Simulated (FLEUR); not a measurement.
## A series of single points on TiCo

System: TiCo (Pm-3m, 2 atoms in the cell).
Method: Kohn-Sham DFT of a periodic cell, LDA, all-electron, spin-polarised (FLEUR MaX-R8.1 (later development tree)).

The 5 runs differ only in the geometry, by an even scaling of the cell at fixed fractional positions. The structure derives from a Materials Project entry.

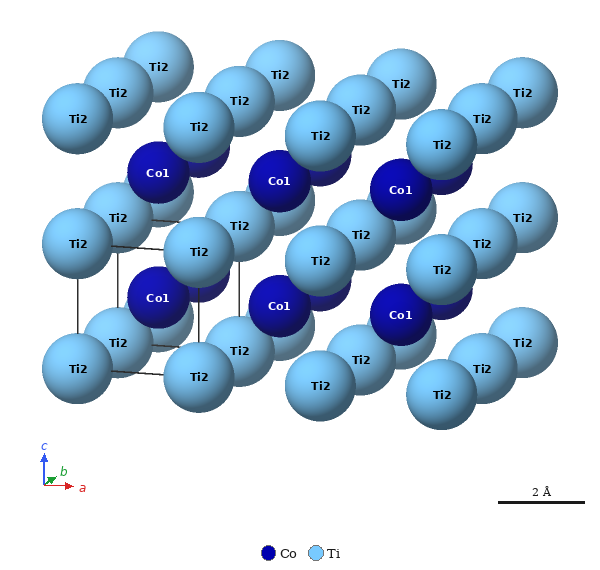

Figure 1. The structure of run 3 (spheres-only view of the cell of the calculation, repeated 3 × 2 × 2, seen slightly off an axis; atoms are numbered from 1 in the order of the input).

**Input of run 3**
```
<?xml version="1.0" encoding="UTF-8" standalone="no"?>
<fleurInput fleurInputVersion="0.39">
   <comment>
      TiCo                                                                                                
   </comment>
   <calculationSetup>
      <cutoffs Kmax="4.47" Gmax="13.9" GmaxXC="13.9" numbands="0"/>
      <scfLoop itmax="60" minDistance="0.00001" maxIterBroyd="15" imix="Anderson" alpha="0.05" precondParam="0.0" spinf="2.0" sdNocoIR="T"/>
      <coreElectrons ctail="T" frcor="F" kcrel="0" coretail_lmax="0"/>
      <xcFunctional name="vwn" relativisticCorrections="F"/>
      <magnetism jspins="2"/>
      <soc l_soc="F" theta="0.0" phi="0.0" spav="F"/>
      <expertModes spex="0" secvar="F"/>
      <geometryOptimization l_f="F" forcealpha="1.0" forcemix="BFGS" epsdisp="0.00001" epsforce="0.00001"/>
      <ldaU l_linMix="F" mixParam="0.05" spinf="1.0"/>
   </calculationSetup>
   <cell>
      <bzIntegration valenceElectrons="29.0" mode="hist" fermiSmearingEnergy="0.00183747">
         <kPointListSelection listName="default-1"/>
         <!-- k-points included here -->
         <xi:include xmlns:xi="http://www.w3.org/2001/XInclude" href="kpts.xml"> </xi:include>
      </bzIntegration>
      <!-- symmetry operations included here -->
      <xi:include xmlns:xi="http://www.w3.org/2001/XInclude" href="sym.xml"> </xi:include>
      <bulkLattice scale="1.0000000000">
         <bravaisMatrix>
            <row-1>    5.6429319487581688     0.0000000000000000     0.0000000000000000</row-1>
            <row-2>    0.0000000000000000     5.6429319487581688     0.0000000000000000</row-2>
            <row-3>    0.0000000000000000     0.0000000000000000     5.6429319487581688</row-3>
         </bravaisMatrix>
      </bulkLattice>
   </cell>
   <atomSpecies>
      <species name="Cobalt (Co2.000" element="Co" atomicNumber="27">
         <mtSphere radius="2.19" gridPoints="747" logIncrement="0.016"/>
         <atomicCutoffs lmax="9" lnonsphr="9"/>
         <electronConfig flipSpins="F">
            <coreConfig>(1s1/2) (2s1/2) (2p1/2) (2p3/2)</coreConfig>
            <valenceConfig>(3s1/2) (3p1/2) (3p3/2) (4s1/2) (3d3/2) (3d5/2)</valenceConfig>
            <stateOccupation state="(3d3/2)" spinUp="1.5" spinDown="1.3"/>
            <stateOccupation state="(3d5/2)" spinUp="3.0" spinDown="1.2"/>
         </electronConfig>
         <energyParameters s="4" p="4" d="3" f="4"/>
         <lo type="SCLO" l="0" n="3" eDeriv="0"/>
         <lo type="SCLO" l="1" n="3" eDeriv="0"/>
         <lo type="SCLO" l="1" n="3" eDeriv="1"/>
         <lo type="SCLO" l="2" n="3" eDeriv="2"/>
         <lo type="SCLO" l="3" n="4" eDeriv="2"/>
      </species>
      <species name="Titanium (1.001" element="Ti" atomicNumber="22">
         <mtSphere radius="2.19" gridPoints="747" logIncrement="0.016"/>
         <atomicCutoffs lmax="9" lnonsphr="9"/>
         <electronConfig flipSpins="F">
            <coreConfig>(1s1/2) (2s1/2) (2p1/2) (2p3/2)</coreConfig>
            <valenceConfig>(3s1/2) (3p1/2) (3p3/2) (4s1/2) (3d3/2) (3d5/2)</valenceConfig>
            <stateOccupation state="(3d3/2)" spinUp="0.4" spinDown="0.4"/>
            <stateOccupation state="(3d5/2)" spinUp="1.1005" spinDown="0.0995"/>
         </electronConfig>
         <energyParameters s="4" p="4" d="3" f="4"/>
         <lo type="SCLO" l="0" n="3" eDeriv="0"/>
         <lo type="SCLO" l="1" n="3" eDeriv="0"/>
         <lo type="SCLO" l="1" n="3" eDeriv="1"/>
         <lo type="SCLO" l="2" n="3" eDeriv="2"/>
         <lo type="SCLO" l="3" n="4" eDeriv="2"/>
      </species>
   </atomSpecies>
   <atomGroups>
      <atomGroup species="Cobalt (Co2.000">
         <relPos label="                   1">1.000/2.000 1.000/2.000 1.000/2.000</relPos>
         <force calculate="T" relaxXYZ="TTT"/>
      </atomGroup>
      <atomGroup species="Titanium (1.001">
         <relPos label="                   2">.0000000000 .0000000000 .0000000000</relPos>
         <force calculate="T" relaxXYZ="TTT"/>
      </atomGroup>
   </atomGroups>
   <output dos="F" band="F" slice="F">
      <checks vchk="F" cdinf="F"/>
      <bandDOS minEnergy="-.5*Htr" maxEnergy="0.5*Htr" sigma="0.015" storeEVData="T"/>
      <vacuumDOS vacdos="F" integ="F" star="F" nstars="0" locx1="0.0" locy1="0.0" locx2="0.0" locy2="0.0" nstm="0" tworkf="0.0"/>
      <unfoldingBand unfoldBand="F" supercellX="1" supercellY="1" supercellZ="1"/>
      <plotting iplot="0" polar="F">
         <plot TwoD="T" vec1="  1.0  0.0  0.0" vec2="  0.0  1.0  0.0" vec3="  0.0  0.0  1.0" zero="  0.0  0.0  0.0" file="plot"/>
      </plotting>
      <chargeDensitySlicing numkpt="0" minEigenval="0.0" maxEigenval="0.0" nnne="0" pallst="F"/>
      <specialOutput eonly="F"/>
      <moessbauerParams electricFieldGradient="T" isomerShift="T" coreHyperfine="T" valenceHyperfine="T"/>
      <magneticCircularDichroism mcd="F" energyLo="-10.0" energyUp="0.0"/>
   </output>
  <!-- We include the file relax.xml here to enable relaxations (see documentation) -->
  <xi:include xmlns:xi="http://www.w3.org/2001/XInclude" href="relax.xml"> <xi:fallback/> </xi:include>
</fleurInput>
```

Command:
```bash
inpgen -f crystal.txt -profile fastHighL; fleur_MPI
```

Lattice vectors (Å) and fractional positions of run 3:
```
   2.986111    0.000000    0.000000
   0.000000    2.986111    0.000000
   0.000000    0.000000    2.986111
Co  0.500000  0.500000  0.500000
Ti  0.000000  0.000000  0.000000
```

Run 2 has the same physical settings and fractional positions; its lattice vectors (Å) are:
```
   2.945753    0.000000    0.000000
   0.000000    2.945753    0.000000
   0.000000    0.000000    2.945753
```

**Results, with one run withheld**

```csv
run,volume per atom (Å³),"free energy per atom, from the lowest run given (meV)"
1,12.515,0.00
2,12.781,?
3,13.313,50.16
4,13.846,108.46
5,14.112,143.43
```

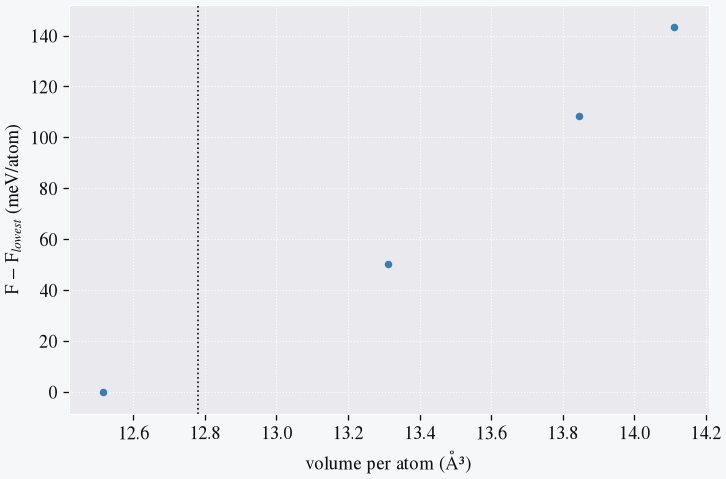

Figure 2. Free energy per atom of the runs given; the dotted line marks run 2.

Fit the runs given and predict run 2.

A quadratic polynomial in V^(−2/3) (the Birch–Murnaghan form), fitted to the 4 runs given, misses them by at most 0.03 meV per atom. With x = V^(−2/3) − 0.17705 Å⁻², it reads F = 60.791 − 11361 x + 4.9371e+05 x² (meV per atom). At run 2 it gives 11.05 meV per atom, and the run itself gives 10.92. The fit has no minimum inside this range.

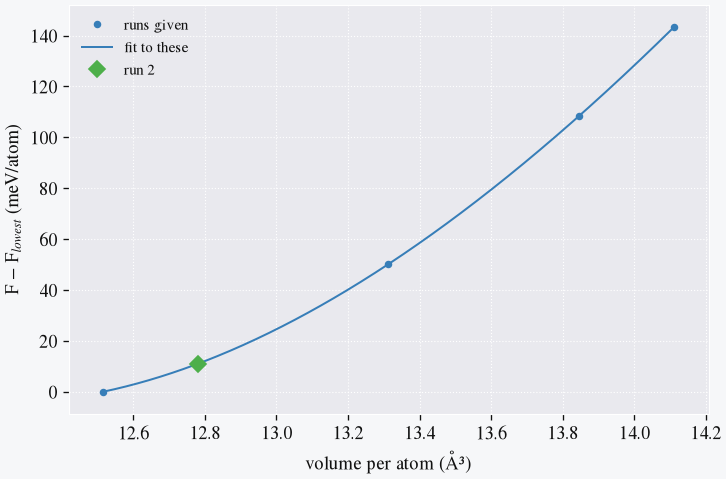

Figure 3. The fit and the withheld run.

**Output (run 2)**
```
Welcome to FLEUR        (www.flapw.de)
      MaX-Release 8.1          (www.max-centre.eu)

 ========== k-point set info ==========
 Selected k-point list: default-1
 k-point list type: mesh
 9 x 9 x 9
 Number of k points: 35

 ------------Calculation Setup---------------------------
 Number of MPI-tasks      :            1
 Number of PE/node        :            1
 Number of OMP-threads    :            1
 Most efficient MPI parallelization for:
           1           5           7          35
 Additional eigenvalue parallelization possible
 Number of basis functions:          350
 Approximate size of matrices (H+S) per k-point:         0.002 GB
 --------------------------------------------------------

 Iteration:     1   Distance:      33.27938576 me/bohr^3

 Iteration:     2   Distance:      28.23938865 me/bohr^3

 Iteration:     3   Distance:      25.00562998 me/bohr^3

 Iteration:     4   Distance:      15.75609867 me/bohr^3

 Iteration:     5   Distance:       8.06570789 me/bohr^3

 Iteration:     6   Distance:      14.01831119 me/bohr^3

 Iteration:     7   Distance:       3.18637136 me/bohr^3

 Iteration:     8   Distance:       3.45348262 me/bohr^3

 Iteration:     9   Distance:       2.65003439 me/bohr^3

 Iteration:    10   Distance:       4.14746220 me/bohr^3

 Iteration:    11   Distance:       2.72742075 me/bohr^3

 Iteration:    12   Distance:       1.81454015 me/bohr^3

 Iteration:    13   Distance:       0.85944665 me/bohr^3

 Iteration:    14   Distance:       0.64507605 me/bohr^3

 Iteration:    15   Distance:       0.71164122 me/bohr^3

 Iteration:    16   Distance:       0.24058520 me/bohr^3

 Iteration:    17   Distance:       0.24994734 me/bohr^3

 Iteration:    18   Distance:       0.21884322 me/bohr^3

 Iteration:    19   Distance:       0.12091983 me/bohr^3

 Iteration:    20   Distance:       0.13190538 me/bohr^3

 Iteration:    21   Distance:       0.04585803 me/bohr^3

 Iteration:    22   Distance:       0.13572125 me/bohr^3

 Iteration:    23   Distance:       0.03925014 me/bohr^3

 Iteration:    24   Distance:       0.01104550 me/bohr^3

 Iteration:    25   Distance:       0.01030727 me/bohr^3

 Iteration:    26   Distance:       0.00188418 me/bohr^3

 Iteration:    27   Distance:       0.00292150 me/bohr^3

 Iteration:    28   Distance:       0.00031936 me/bohr^3

 Iteration:    29   Distance:       0.00037973 me/bohr^3

 Iteration:    30   Distance:       0.00040314 me/bohr^3

 Iteration:    31   Distance:       0.00040225 me/bohr^3

 Iteration:    32   Distance:       0.00018061 me/bohr^3

 Iteration:    33   Distance:       0.00010666 me/bohr^3

 Iteration:    34   Distance:       0.00003493 me/bohr^3

 Iteration:    35   Distance:       0.00001452 me/bohr^3

 Iteration:    36   Distance:       0.00001146 me/bohr^3

 Iteration:    37   Distance:       0.00000185 me/bohr^3

 ********************************************************************
 Run finished successfully
 Stop message:
   all done
 ********************************************************************
```

Time and hardware: 5 timed runs behind this (LDA equation of state; inputs of 2 atoms) took 2.7 to 3.7 min of wall time each (median 3.2 min), on one thread of Intel Xeon at 2.5 GHz (Skylake/Cascade Lake). The hosts were shared with other jobs, which can slow a run.
